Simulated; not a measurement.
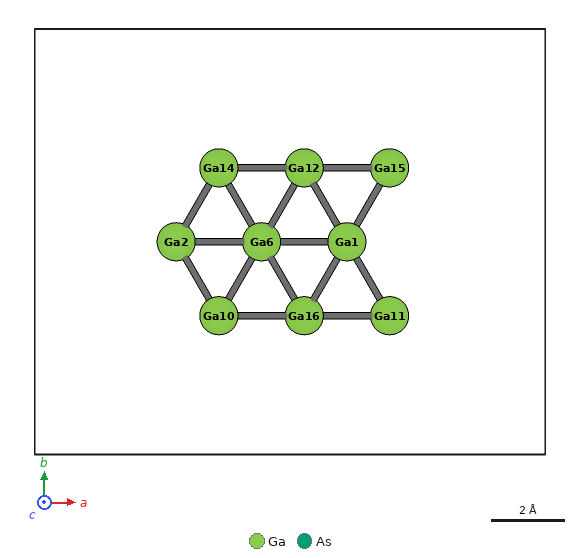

Starting structure of a wire of composition GaAs. The picture is a ball-and-stick view of the cell of the calculation, with the vacuum cut short, seen along the c axis.

Case: wire along [1 1 1], 18 atoms a period.

Theory: DFT PBE, scalar-relativistic, plane waves, PAW.

The input:
```yaml
crystal:
  lattice:
    - [14.9, 0.0, 0.0]
    - [0.0, 13.4, 0.0]
    - [0.0, 0.0, 9.9512979906]
  atoms:
    - { symbol: Ga, position: [0.6180642666, 0.5, 0.0], spin: 0.3 }
    - { symbol: Ga, position: [0.3032262223, 0.5, 0.6666666667], spin: 0.3 }
    - { symbol: As, position: [0.6967737777, 0.6515895669, 0.0833333333], spin: 0.3 }
    - { symbol: As, position: [0.5393547555, 0.3484104331, 0.4166666667], spin: 0.3 }
    - { symbol: As, position: [0.3819357334, 0.6515895669, 0.75], spin: 0.3 }
    - { symbol: Ga, position: [0.4606452445, 0.5, 0.3333333333], spin: 0.3 }
    - { symbol: As, position: [0.6967737777, 0.3484104331, 0.0833333333], spin: 0.3 }
    - { symbol: As, position: [0.5393547555, 0.6515895669, 0.4166666667], spin: 0.3 }
    - { symbol: As, position: [0.3819357334, 0.3484104331, 0.75], spin: 0.3 }
    - { symbol: Ga, position: [0.3819357334, 0.3484104331, 0.0], spin: 0.3 }
    - { symbol: Ga, position: [0.6967737777, 0.3484104331, 0.3333333333], spin: 0.3 }
    - { symbol: Ga, position: [0.5393547555, 0.6515895669, 0.6666666667], spin: 0.3 }
    - { symbol: As, position: [0.4606452445, 0.5, 0.0833333333], spin: 0.3 }
    - { symbol: Ga, position: [0.3819357334, 0.6515895669, 0.0], spin: 0.3 }
    - { symbol: Ga, position: [0.6967737777, 0.6515895669, 0.3333333333], spin: 0.3 }
    - { symbol: Ga, position: [0.5393547555, 0.3484104331, 0.6666666667], spin: 0.3 }
    - { symbol: As, position: [0.3032262223, 0.5, 0.4166666667], spin: 0.3 }
    - { symbol: As, position: [0.6180642666, 0.5, 0.75], spin: 0.3 }
basis:
  ecutwfc: 420
kpoints:
  mp_grid: { grid: [1, 1, 6] }
hamiltonian:
  xc: pbe
scf:
  occupations: { method: gaussian, width: 0.05 }
  lower_state_search: "off"
output:
  forces: true
  stress: true
  eigenvalues: true
  populations: true
  write_density: true
  write_potential: true
  elf: true
  volumetric_format: npy
magnetization:
  spin_polarized: true
relax:
  adjacent_minimum: "off"
  f_tol: 0.02
  max_steps: 45
  cell: { fix: [a, b, alpha, beta, gamma], stress_tol: 0.03 }
```

Command:
```bash
dft run input.yaml --threads 4 --pin off --max-ram 11264MiB --backend cpu --events-out ev --progress --plain --runs-dir out
```

### What does the optimiser find from here?

After 16 accepted moves (19 points after the start) the energy has fallen by 5.440 eV per cell of the calculation. The largest force component goes from 0.93 to 0.012 eV/Å. The line search rejected the trial steps at points 11, 14 of the run, counted from 0. At 1 point the geometry stayed and the basis and grid were re-selected for the new cell (energy shift of 3.7 meV per cell of the calculation at most each time). The largest moves relative to the centre of the atoms, 1.16 Å, are those of Ga11 and Ga15. By element the largest moves are Ga 1.16 Å, As 1.13 Å. Along the periodic axis the drawn cell goes c 9.951 → 9.496 Å (−4.6 %). Among the contacts that change: As3–As7 4.063 → 2.530 Å, As4–Ga11 2.488 → 2.343 Å, As3–Ga15 2.488 → 2.361 Å, As4–Ga6 2.488 → 2.602 Å. Bond angles that change, for instance: As3–Ga15–As8 109.5° → 171.0°, As3–Ga1–As7 109.5° → 59.2°, As5–Ga12–As18 109.5° → 137.9°. The program noted that the starting moments weren't kept. The run may lie on a higher electronic state than the lowest, so the end point isn't shown to be the ground-state structure. Cost: 16 min on 4 threads of AMD EPYC 9R45 96-Core Processor (Zen 5) (shared host), peak memory 6.4 GiB.

After the run, drawn alike:

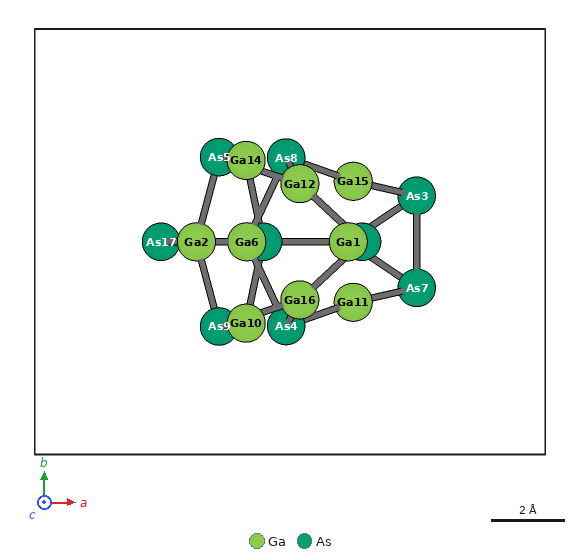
